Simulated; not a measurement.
**Run report: MoS2, single-point calculation (part 2 of 2)**

MoS2 (R-3m, 3 atoms in the cell); DFT r2SCAN+U, scalar-relativistic, plane waves, PAW, Ueff = 4 eV on Mo atom 1 d, spin-polarised; cutoff 500 eV, 7×7×7 k-mesh, Gaussian smearing of 0.05 eV, collinear spins. The structure derives from an entry of the Crystallography Open Database. It belongs to a series of runs on one base structure; here: from atoms, default search.

Geometry of the input (Å; fractional positions):
```
1.5855  0.9154  6.1150
-1.5855  0.9154  6.1150
0.0000  -1.8308  6.1150
Mo 0.0000  0.0000  0.0000
S  0.7500  0.7500  0.7500
S  0.2500  0.2500  0.2500
```

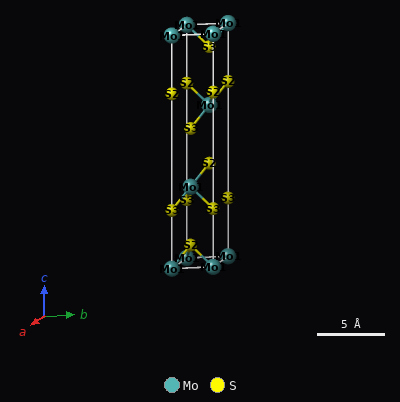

**Figure 1.** The input geometry (ball-and-stick view of the cell 3 times as large as that of the calculation, set on its symmetry axes, seen slightly off an axis; atoms are numbered from 1 in the order of the input).

The program's output, continued
```
SCF iter   1: F=—  HF=-6777.101808 eV  |F-HF|=—  |Δ(HF+E_count)|=         —  Δρ=6.79e-2 (↑6.79e-2 ↓3.77e-2)  dr2=7.02e0  dr2_τ=1.17e-1  dr2_m=5.10e-1  M=1.423 μB ∫|m|=1.614 μB  β_m=0.30  ethr=3.10e-3  ⟨swp⟩=6.1  Hψ=8886  notcnv=0
preconditioner: auto → Kerker (q_TF=auto, 2.421 Å⁻¹)  [metal: Δε(μ)=0.017 eV  Ē_g=10.403 eV  σ=0.050 eV  W_gap=0.19  n_scr=16 (ndim 8)  ℏωp=21.6 eV  f_vac=0.002  D(μ)=1.35/eV (n_scr^D=4)]
spin=Collinear: Kerker preconditioning applied to the charge; magnetization (m = ρ↑ − ρ↓) channel mixes plain (no charge-response kernel on spin).
SCF iter   2: F=—  HF=-6776.307141 eV  |F-HF|=—  |Δ(HF+E_count)|=   7.95e-1  Δρ=4.04e-2 (↑4.04e-2 ↓2.66e-2)  dr2=2.20e0  dr2_τ=2.12e-2  dr2_m=2.23e-1  M=1.478 μB ∫|m|=1.663 μB  β_m=0.30  ethr=3.10e-3  ⟨swp⟩=2.9  Hψ=3674  notcnv=0  defer=63  κ⁻¹=1.0e0(r=1)
SCF iter   3: F=—  HF=-6776.111588 eV  |F-HF|=—  |Δ(HF+E_count)|=   1.96e-1  Δρ=1.97e-2 (↑1.46e-2 ↓1.97e-2)  dr2=5.65e-1  dr2_τ=4.59e-2  dr2_m=8.23e-2  M=1.554 μB ∫|m|=1.902 μB  β_m=0.30  ethr=3.10e-3  ⟨swp⟩=3.0  Hψ=3157  notcnv=0  defer=63  κ⁻¹=1.1e-3(r=2)
SCF iter   4: F=—  HF=-6776.193435 eV  |F-HF|=—  |Δ(HF+E_count)|=   8.18e-2  Δρ=1.39e-2 (↑1.36e-2 ↓1.39e-2)  dr2=1.48e-1  dr2_τ=5.74e-3  dr2_m=5.50e-2  M=1.553 μB ∫|m|=1.905 μB  β_m=0.30  ethr=2.17e-3  ⟨swp⟩=2.3  Hψ=2716  notcnv=0  defer=52  κ⁻¹=7.7e-4(r=3)
SCF iter   5: F=—  HF=-6776.299990 eV  |F-HF|=—  |Δ(HF+E_count)|=   1.07e-1  Δρ=1.21e-2 (↑1.21e-2 ↓1.19e-2)  dr2=3.67e-1  dr2_τ=6.54e-3  dr2_m=3.22e-2  M=1.566 μB ∫|m|=1.959 μB  β_m=1.00  ethr=5.71e-4  ⟨swp⟩=2.9  Hψ=3186  notcnv=0  defer=51  κ⁻¹=2.7e-4(r=4)
SCF iter   6: F=—  HF=-6776.335955 eV  |F-HF|=—  |Δ(HF+E_count)|=   3.60e-2  Δρ=4.71e-3 (↑4.71e-3 ↓2.83e-3)  dr2=2.69e-2  dr2_τ=1.88e-3  dr2_m=4.58e-3  M=1.620 μB ∫|m|=2.058 μB  β_m=1.00  ethr=5.71e-4  ⟨swp⟩=2.5  Hψ=3492  notcnv=0  defer=50  κ⁻¹=2.1e-5(r=5)
SCF iter   7: F=—  HF=-6776.366926 eV  |F-HF|=—  |Δ(HF+E_count)|=   3.10e-2  Δρ=2.47e-3 (↑2.30e-3 ↓2.47e-3)  dr2=9.86e-3  dr2_τ=4.21e-4  dr2_m=1.02e-3  M=1.683 μB ∫|m|=2.104 μB  β_m=1.00  ethr=1.03e-4  ⟨swp⟩=2.2  Hψ=3015  notcnv=0  defer=50  κ⁻¹=3.2e-6(r=6)
SCF iter   8: F=—  HF=-6776.385441 eV  |F-HF|=—  |Δ(HF+E_count)|=   1.85e-2  Δρ=1.40e-3 (↑1.23e-3 ↓1.40e-3)  dr2=2.58e-3  dr2_τ=6.18e-5  dr2_m=4.27e-4  M=1.708 μB ∫|m|=2.131 μB  β_m=1.20  ethr=3.79e-5  ⟨swp⟩=2.3  Hψ=2742  notcnv=0  defer=50
Mixer restart at iter 8: flushing history
spin-set hold released at iteration 8 (site moments contracting): the magnetisation degrees of freedom join the quasi-Newton model from the next iteration; the mixer history was flushed
SCF iter   9: F=—  HF=-6776.399291 eV  |F-HF|=—  |Δ(HF+E_count)|=   1.39e-2  Δρ=1.31e-3 (↑1.31e-3 ↓1.07e-3)  dr2=2.54e-3  dr2_τ=3.14e-5  dr2_m=1.95e-4  M=1.737 μB ∫|m|=2.150 μB  β_m=1.20  ethr=9.92e-6  ⟨swp⟩=2.6  Hψ=2717  notcnv=0  defer=50  κ⁻¹=1.0e0(r=1)
SCF iter  10: F=—  HF=-6776.428246 eV  |F-HF|=—  |Δ(HF+E_count)|=   2.90e-2  Δρ=1.80e-3 (↑1.56e-3 ↓1.80e-3)  dr2=1.86e-3  dr2_τ=9.61e-5  dr2_m=5.82e-4  M=1.790 μB ∫|m|=2.174 μB  β_m=1.20  ethr=9.77e-6  ⟨swp⟩=2.2  Hψ=3291  notcnv=0  defer=49  κ⁻¹=7.0e-3(r=2)
SCF iter  11: F=—  HF=-6776.428737 eV  |F-HF|=—  |Δ(HF+E_count)|=   4.92e-4  Δρ=1.25e-3 (↑1.25e-3 ↓6.72e-4)  dr2=6.98e-4  dr2_τ=1.04e-5  dr2_m=1.45e-4  M=1.757 μB ∫|m|=2.145 μB  β_m=1.20  ethr=7.17e-6  ⟨swp⟩=2.2  Hψ=3111  notcnv=0  defer=45  κ⁻¹=6.5e-3(r=3)
SCF iter  12: F=—  HF=-6776.429978 eV  |F-HF|=—  |Δ(HF+E_count)|=   1.24e-3  Δρ=9.47e-4 (↑9.47e-4 ↓5.69e-4)  dr2=5.03e-4  dr2_τ=9.71e-6  dr2_m=6.65e-5  M=1.757 μB ∫|m|=2.135 μB  β_m=1.20  ethr=2.69e-6  ⟨swp⟩=2.1  Hψ=2086  notcnv=0  defer=45  κ⁻¹=3.8e-3(r=4)
SCF iter  13: F=—  HF=-6776.431806 eV  |F-HF|=—  |Δ(HF+E_count)|=   1.83e-3  Δρ=6.10e-4 (↑6.10e-4 ↓4.03e-4)  dr2=3.14e-4  dr2_τ=3.30e-6  dr2_m=2.72e-5  M=1.756 μB ∫|m|=2.113 μB  β_m=1.20  ethr=1.94e-6  ⟨swp⟩=2.0  Hψ=2671  notcnv=0  defer=45  κ⁻¹=5.9e-4(r=5)
SCF iter  14: F=—  HF=-6776.433437 eV  |F-HF|=—  |Δ(HF+E_count)|=   1.63e-3  Δρ=3.10e-4 (↑3.10e-4 ↓2.00e-4)  dr2=5.69e-5  dr2_τ=2.38e-6  dr2_m=1.00e-5  M=1.755 μB ∫|m|=2.081 μB  β_m=1.20  ethr=1.21e-6  ⟨swp⟩=2.1  Hψ=2715  notcnv=0  defer=45  κ⁻¹=4.3e-4(r=6)
SCF iter  15: F=—  HF=-6776.434103 eV  |F-HF|=—  |Δ(HF+E_count)|=   6.66e-4  Δρ=2.52e-4 (↑2.52e-4 ↓2.36e-4)  dr2=1.30e-4  dr2_τ=3.23e-6  dr2_m=1.94e-5  M=1.753 μB ∫|m|=2.056 μB  β_m=1.20  ethr=2.19e-7  ⟨swp⟩=3.2  Hψ=3366  notcnv=0  defer=45  κ⁻¹=3.6e-4(r=7)
SCF iter  16: F=—  HF=-6776.434027 eV  |F-HF|=—  |Δ(HF+E_count)|=   7.57e-5  Δρ=2.96e-4 (↑2.96e-4 ↓9.60e-5)  dr2=3.61e-5  dr2_τ=2.02e-6  dr2_m=1.44e-5  M=1.753 μB ∫|m|=2.063 μB  β_m=1.20  ethr=2.19e-7  ⟨swp⟩=2.0  Hψ=2741  notcnv=0  defer=45  κ⁻¹=2.7e-4(r=8)
SCF iter  17: F=—  HF=-6776.434157 eV  |F-HF|=—  |Δ(HF+E_count)|=   1.29e-4  Δρ=1.99e-4 (↑1.99e-4 ↓4.46e-5)  dr2=2.28e-5  dr2_τ=6.28e-7  dr2_m=4.02e-6  M=1.751 μB ∫|m|=2.054 μB  β_m=1.20  ethr=1.39e-7  ⟨swp⟩=2.1  Hψ=2697  notcnv=0  defer=45  κ⁻¹=1.1e-4(r=8)
SCF iter  18: F=—  HF=-6776.434210 eV  |F-HF|=—  |Δ(HF+E_count)|=   5.30e-5  Δρ=5.17e-5 (↑3.94e-5 ↓5.17e-5)  dr2=6.93e-6  dr2_τ=3.81e-8  dr2_m=1.28e-7  M=1.749 μB ∫|m|=2.044 μB  β_m=1.20  ethr=8.75e-8  ⟨swp⟩=2.3  Hψ=2773  notcnv=0  defer=45  κ⁻¹=3.4e-4(r=8)
SCF iter  19: F=—  HF=-6776.434202 eV  |F-HF|=—  |Δ(HF+E_count)|=   7.98e-6  Δρ=1.19e-4 (↑1.19e-4 ↓3.98e-5)  dr2=1.30e-5  dr2_τ=2.59e-7  dr2_m=1.17e-6  M=1.749 μB ∫|m|=2.047 μB  β_m=1.20  ethr=2.66e-8  ⟨swp⟩=2.1  Hψ=2728  notcnv=0  defer=45  κ⁻¹=4.5e-4(r=8)
SCF iter  20: F=—  HF=-6776.434209 eV  |F-HF|=—  |Δ(HF+E_count)|=   7.52e-6  Δρ=1.43e-5 (↑1.42e-5 ↓1.43e-5)  dr2=3.83e-7  dr2_τ=5.20e-9  dr2_m=2.04e-8  M=1.749 μB ∫|m|=2.044 μB  β_m=1.20  ethr=2.66e-8  ⟨swp⟩=2.0  Hψ=2718  notcnv=0  defer=45  κ⁻¹=2.7e-4(r=8)
SCF iter  21: F=—  HF=-6776.434209 eV  |F-HF|=—  |Δ(HF+E_count)|=   3.82e-8  Δρ=1.28e-5 (↑1.28e-5 ↓9.54e-6)  dr2=2.31e-7  dr2_τ=2.53e-9  dr2_m=9.52e-9  M=1.749 μB ∫|m|=2.044 μB  β_m=1.20  ethr=1.47e-9  ⟨swp⟩=2.1  Hψ=2306  notcnv=0  defer=45  κ⁻¹=5.0e-5(r=8)
SCF iter  22: F=—  HF=-6776.434209 eV  |F-HF|=—  |Δ(HF+E_count)|=   1.60e-8  Δρ=1.36e-5 (↑1.36e-5 ↓7.12e-6)  dr2=2.50e-7  dr2_τ=4.45e-9  dr2_m=1.84e-8  M=1.749 μB ∫|m|=2.045 μB  β_m=1.20  ethr=8.87e-10  ⟨swp⟩=2.2  Hψ=2250  notcnv=0  defer=45  κ⁻¹=2.6e-5(r=8)
SCF iter  23: F=-6776.434209 eV  HF=-6776.434209 eV  |F-HF|=3.38e-8  |Δ(HF+E_count)|=   1.24e-7  Δρ=3.75e-6 (↑3.75e-6 ↓3.54e-6)  dr2=2.79e-8  dr2_τ=5.23e-10  dr2_m=1.51e-9  M=1.749 μB ∫|m|=2.044 μB  ethr=3.85e-10  ⟨swp⟩=10.0  Hψ=11050  notcnv=0
SCF 1 converged in 23 iterations: F = -6776.434209 eV  dr2 = 2.79e-8
  greatest PAW one-centre occupation: 0.997 electrons in one spin orbital (limit 2), on the Mo atom at site 0 (counted from 0), in its partial waves of l = 0
Symmetry: 4 space group operations
k-points: 100 of 343
Initial density: read from a saved state, or passed on in memory by an earlier SCF of this step, an earlier step, the calling program or the single point that the run made first
Starting moments: Σ|m| = 2 μB on 1 of 3 sites; this step starts from the density that it was given
Initial wavefunctions: those read from a saved state, or passed on in memory by an earlier step or the calling program
iter 1 solved again at ethr=1.07e-10 eV; its pass at ethr=3.85e-6 eV (dr2=2.79e-8 eV) is discarded
SCF iter   1: F=-6776.434209 eV  HF=-6776.434209 eV  |F-HF|=3.38e-8  |Δ(HF+E_count)|=         —  Δρ=3.75e-6 (↑3.75e-6 ↓3.54e-6)  dr2=2.79e-8  dr2_τ=5.23e-10  dr2_m=1.51e-9  M=1.749 μB ∫|m|=2.044 μB  ethr=1.07e-10  ⟨swp⟩=1.0  Hψ=22386  notcnv=0
preconditioner: auto → Kerker (q_TF=auto, 2.421 Å⁻¹)  [metal: Δε(μ)=0.017 eV  Ē_g=9.907 eV  σ=0.050 eV  W_gap=0.19  n_scr=16 (ndim 8)  ℏωp=21.6 eV  f_vac=0.016  D(μ)=1.13/eV (n_scr^D=2)]
spin=Collinear: Kerker preconditioning applied to the charge; magnetization (m = ρ↑ − ρ↓) channel mixes plain (no charge-response kernel on spin).
SCF iter   2: F=-6776.434187 eV  HF=-6776.434206 eV  |F-HF|=1.97e-5  |Δ(HF+E_count)|=   3.03e-6  Δρ=9.04e-5 (↑9.04e-5 ↓7.27e-5)  dr2=2.75e-5  dr2_τ=3.53e-7  dr2_m=2.87e-7  M=1.749 μB ∫|m|=2.045 μB  ethr=3.85e-6  ⟨swp⟩=1.0  Hψ=16904  notcnv=0
SCF iter   3: F=-6776.434209 eV  HF=-6776.434209 eV  |F-HF|=4.02e-8  |Δ(HF+E_count)|=   2.30e-6  Δρ=2.01e-5 (↑2.01e-5 ↓8.82e-6)  dr2=3.79e-7  dr2_τ=7.44e-9  dr2_m=2.92e-8  M=1.749 μB ∫|m|=2.045 μB  ethr=1.25e-7  ⟨swp⟩=1.0  Hψ=8000  notcnv=0
SCF iter   4: F=-6776.434209 eV  HF=-6776.434209 eV  |F-HF|=1.44e-9  |Δ(HF+E_count)|=   7.14e-7  Δρ=6.86e-7 (↑6.44e-7 ↓6.86e-7)  dr2=2.11e-9  dr2_τ=1.50e-11  dr2_m=3.79e-11  M=1.749 μB ∫|m|=2.044 μB  ethr=3.85e-10  ⟨swp⟩=1.0  Hψ=8000  notcnv=0
an SCF along what the orbitals of the run's state read of its open shells (or to have them read: on a GPU, or by another smearing), with 8 of the crystal's symmetry operations given up (100 k-points in place of 44), reached no lower state that the run goes on to. This is no proof of a minimum
this state was not tested for a lower state beside it, because the mixer in use, unlike msr1, does not test its closes by its own steps (another_mixer; see scf.mixing.algorithm and scf.lower_state_search)
SCF converged after 23 iterations
Magnetization: 1.7485 μB (13.8743 up, 12.1257 down)
Absolute magnetization: 2.0444 μB (∫|ρ↑−ρ↓|, with the PAW one-centre terms)
Spin contamination: 0.1550 ħ² per cell (⟨S²⟩ above its minimum at these occupations)
Per-site moments (μB) at R_I (Å): [(1.3335834268407973, 0.9838642517170558), (-0.04042621638988826, 0.9838642517170562), (-0.040426216389888206, 0.9838642517170558)]
Free energy (F): -6776.434209 eV
Harris-Foulkes:  -6776.434209 eV  (|F-HF|=3.38e-8)
Internal energy: -6776.432797 eV  (E = F + TS)
E sigma→0 (E₀):  -6776.433503 eV
Entropy (-TS):   -0.001412 eV (-0.471 meV/atom)
Fermi energy:    10.913664 eV
--- Per-component energies (eV) ---
  E_band       = -174.274999
  E_kinetic    = 661.718608
  E_local      = -1979.453388  (includes V_loc(G=0)·N_el)
  E_nonlocal   = 200.908933
  E_hartree    = 761.645771
  E_xc         = -364.549575
  E_vxc        = -448.348117  (∫ρ·V_xc dr)
  E_hubbard    = 3.790773  (on-site DFT+U / exact-exchange correction)
  E_vhub       = -2.361123  (the Hubbard potential's part of the band-sum identity)
  E_paw        = -4437.113131  (= ΣΔE_a)
  E_vpaw       = -155.733190  (= ΣTr[D̂ρ^β])
  E_aug_tail   = 0.000008  (compensation charges beyond the density's cutoff)
  E_vtau       = 25.698272  (kinetic-family band-sum trace: ∫τ·v_τ [+ j·A + Jᵃ·Aᵃ] dr)
  E_ewald      = -1622.940059
  E_core_change = -0.440737  (= ΣΔE_core)
  E_smearing   = -0.001412  (= −TS)
  E_closure    = -0.000000  (closes the sum)
  Σ components = -6776.434209   (vs F -6776.434209, Δ=0.00e0)
--- Forces (eV/Å), atoms counted from 1 ---
  atom   1  Mo     0.00000000     0.00000000     0.00000000
  atom   2  S      0.00000000    -0.00000000     1.23428595
  atom   3  S      0.00000000     0.00000000    -1.23428595
  max |Σ_I F_I| component: 7.40e-32 eV/Å
--- Stress (GPa, compression-positive) ---
       22.848744       0.000000       0.000000
        0.000000      22.848744      -0.000000
        0.000000      -0.000000      12.046138
  P = ⅓ Tr σ = 19.2479 GPa (192.479 kbar)
--- Band table (eV; the first three rows and the last of 88) ---
  k-point 0 ↑: bands = ["-53.2494", "-26.7647", "-26.5817", "-26.5817", "-4.7189", "-2.9785", "3.6341", "5.8209", "5.8209", "7.9043", "7.9043", "9.2652", "9.3656", "10.9195", "10.9195", "14.5738", "14.5738", "17.5845"]
  k-point 1 ↑: bands = ["-53.2416", "-26.7493", "-26.6612", "-26.6002", "-4.3730", "-2.9401", "4.0491", "5.2676", "6.2283", "7.1338", "7.4166", "9.0614", "9.6510", "10.6804", "11.1450", "13.8625", "14.3751", "18.7887"]
  k-point 2 ↑: bands = ["-53.2257", "-26.8360", "-26.7134", "-26.6408", "-3.5415", "-2.7646", "4.0166", "5.2352", "5.9470", "6.5295", "7.4559", "8.2960", "8.7034", "10.9822", "11.2355", "14.3000", "14.3173", "18.3577"]
  k-point 43 ↓: bands = ["-51.8420", "-25.6016", "-24.8403", "-24.7768", "-4.1380", "-3.3537", "5.7345", "6.0331", "7.3046", "8.3564", "8.8692", "9.9590", "11.9354", "13.1294", "13.1359", "14.3988", "15.0906", "18.9496"]
Occupation matrices written to [file]
--- Löwdin populations: 3 sites ---
  site symbol       q [e]    m [muB]
     0     Mo     13.4632     1.8507
     1      S      6.1737    -0.0569
     2      S      6.1737    -0.0569
  spilling = 0.007290 (of n_electrons = 26.000000)
--- Occupation matrices: 1 shell (run DFT+U table (all-electron-ortho-atomic); ε = 7.14e-3) ---
  Mo0 d_4D: site group D3d (-3m)
  Mo0 d_4D up     Tr n = 3.4038  λ = 0.490 0.527 0.527 0.930 0.930  [z2 1.00 A1g(1.00) | 2× xz 0.36 Eg(1.00) | 2× x2-y2 0.36 Eg(1.00)]
  Mo0 d_4D dn     Tr n = 1.5675  λ = 0.212 0.212 0.251 0.446 0.446  [2× x2-y2 0.38 Eg(1.00) | z2 1.00 A1g(1.00) | 2× xz 0.38 Eg(1.00)]
  Tr n, λ and their labels are of the run-group-symmetrised matrices; stabiliser: 12 of 24 elements of G0×{1,Θ} (closed), max defect 3.8e-15 at τ = 1.5e-3
```

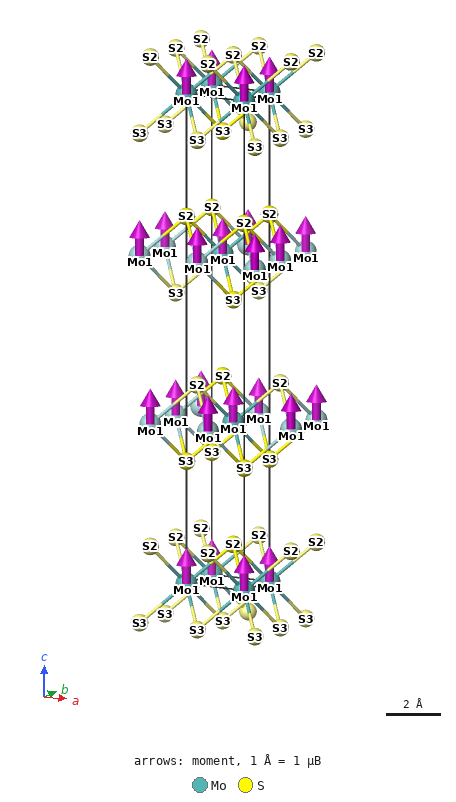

**Figure 2.** Magnetic moments of the sites as pink arrows (ball-and-stick view of the cell 3 times as large as that of the calculation, set on its symmetry axes, seen slightly off an axis; neighbours outside the cell are drawn fainter; atoms are numbered from 1 in the order of the input); small moments hardly show. The run is collinear, so the axis drawn is arbitrary. Site moments: Mo1 (1.33 μB). They are counted near the atoms and needn't add up to the moment of the cell.

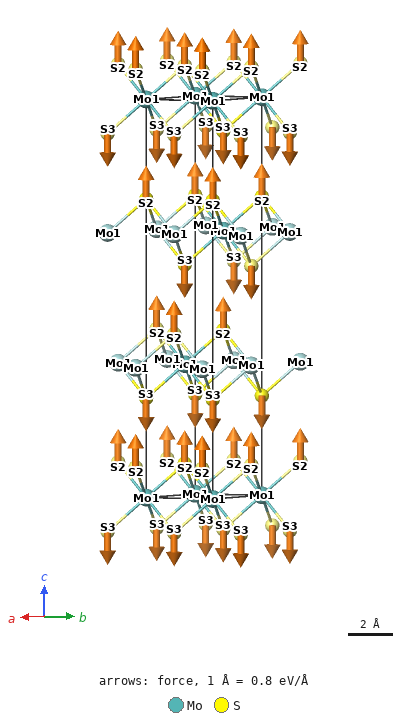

**Figure 3.** Forces on the atoms as orange arrows (ball-and-stick view of the cell 3 times as large as that of the calculation, set on its symmetry axes, seen at an oblique angle; neighbours outside the cell are drawn fainter; atoms are numbered from 1 in the order of the input). The largest act on S2, S3 (1.23 eV/Å). The geometry is not a stationary point of this energy.

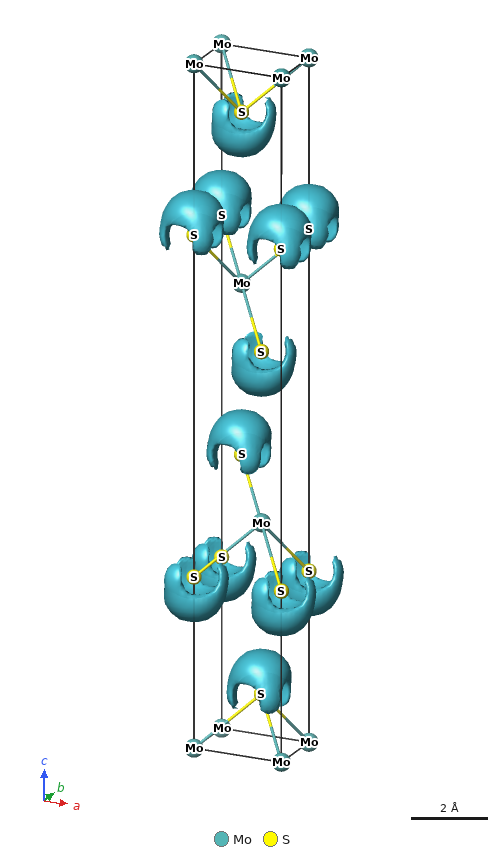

**Figure 4.** Isosurface of the ELF at 0.85 (cyan), seen slightly off an axis. Only the valence region is drawn (cores and ρ < 0.01 e/Å³ removed). Sticks mark near contacts. The outline is the cell set on symmetry axes. Values along some short contacts: Mo–S (2.39 Å): the ELF is about 0.40 at the midpoint. The fields are those of the smooth PAW valence density.

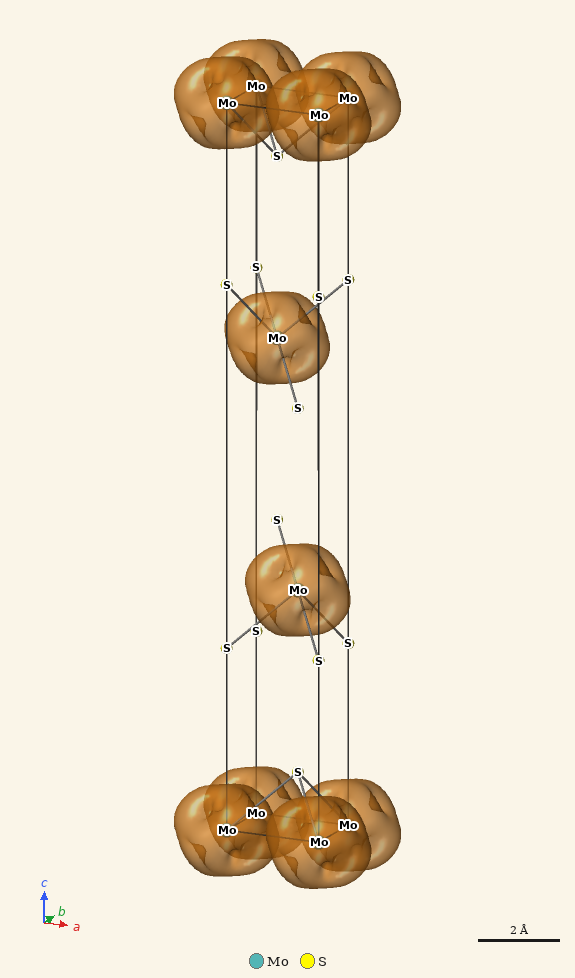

**Figure 5.** Isosurfaces of the magnetisation density (up minus down) at +0.06 (orange) and −0.06 e/Å³ (purple), seen slightly off an axis. Sticks mark near contacts. The outline is the cell set on symmetry axes. The cell of the calculation (3 atoms) carries 1.7 μB net. Only one sign reaches the isovalue.

Time and hardware: the run behind this (3 atoms in its input) needed 38 s of wall time on 4 threads of Arm Neoverse V1, with a peak memory of 0.95 GiB. Launch command: `dft run input.yaml --threads 4 --pin off --max-ram 6144MiB --backend cpu --events-out ev --progress --plain --runs-dir out`. The host was shared with other jobs. The program was a development build.
